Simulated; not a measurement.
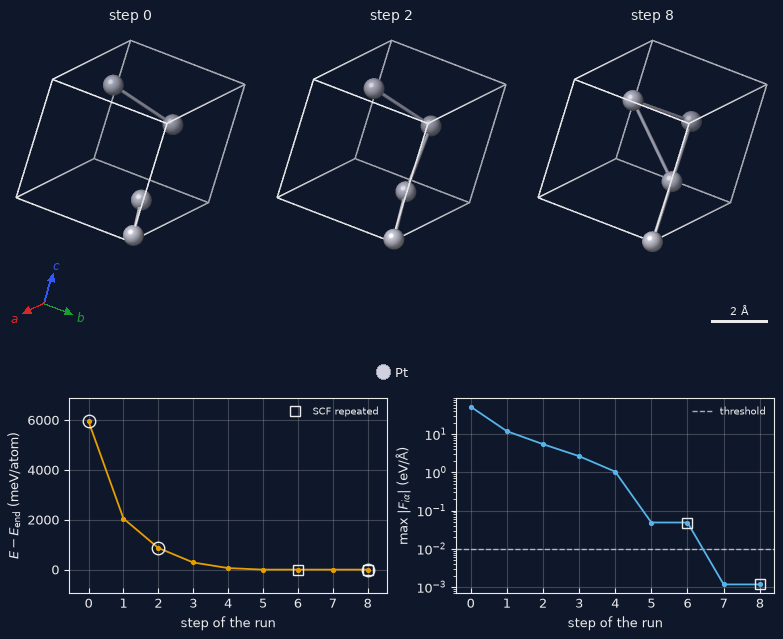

Frames of a relaxation of solid Pt (set up in P1), marked on the history of the run. A ball-and-stick model of the cell of the calculation, reduced to other axes, seen from a free direction. Lengths and directions refer to the drawn axes.

Case: all atoms moved at random, sigma 0.4 Å for each component, cell strained at random, sigma 0.03; relaxed back.

Level of theory: DFT PBEsol, scalar-relativistic, plane waves, PAW. Set-up: plane-wave cutoff 420 eV; k-point mesh 10 × 10 × 10; occupations gaussian; smearing width 0.15 eV; no spin polarisation; atoms relaxed in a fixed cell; force threshold 0.01 eV/Å; at most 80 steps.

Q: What happens along the run?

A: The energy falls by 5946 meV per atom in 6 accepted moves (8 points after the start). The largest force component goes from 53 to 0.0012 eV/Å. 2 steps only repeated the SCF at the same geometry. The largest move is that of a Pt atom, 0.80 Å along [−3 −1 3]. The cell stays as it was. Among the contacts that change: Pt–Pt 4.311 → 3.237 Å, Pt–Pt 1.650 → 2.693 Å, Pt–Pt 4.058 → 3.031 Å, Pt–Pt 4.226 → 3.201 Å. New near contacts form, among them: Pt–Pt (3.29 → 2.69 Å), Pt–Pt (3.65 → 2.69 Å). Within 0.06 Å the space group is P1 at the start and C2/m at the end; at a tighter tolerance it can be lower. Cost: 8.5 min on 1 thread of Intel(R) Xeon(R) 6975P-C (Granite Rapids) (shared host), peak memory 1.2 GiB. From step 0 to 2: a Pt atom moves most (0.39 Å), energy −5076 meV per atom. From step 2 to 8: a Pt atom moves most (0.56 Å), energy −869 meV per atom.

```json
{"step": "0", "E − E(0), meV/atom": "0.00", "largest force component, eV/Å": "53.0180", "note": ""}
{"step": "1", "E − E(0), meV/atom": "-3894.64", "largest force component, eV/Å": "12.1053", "note": ""}
{"step": "2", "E − E(0), meV/atom": "-5076.42", "largest force component, eV/Å": "5.5219", "note": ""}
{"step": "3", "E − E(0), meV/atom": "-5659.36", "largest force component, eV/Å": "2.6766", "note": ""}
{"step": "4", "E − E(0), meV/atom": "-5883.42", "largest force component, eV/Å": "1.0513", "note": ""}
{"step": "5", "E − E(0), meV/atom": "-5945.55", "largest force component, eV/Å": "0.0489", "note": ""}
{"step": "6", "E − E(0), meV/atom": "-5945.55", "largest force component, eV/Å": "0.0489", "note": "same geometry, SCF repeated"}
{"step": "7", "E − E(0), meV/atom": "-5945.66", "largest force component, eV/Å": "0.0012", "note": ""}
{"step": "8", "E − E(0), meV/atom": "-5945.66", "largest force component, eV/Å": "0.0012", "note": "same geometry, SCF repeated"}
```
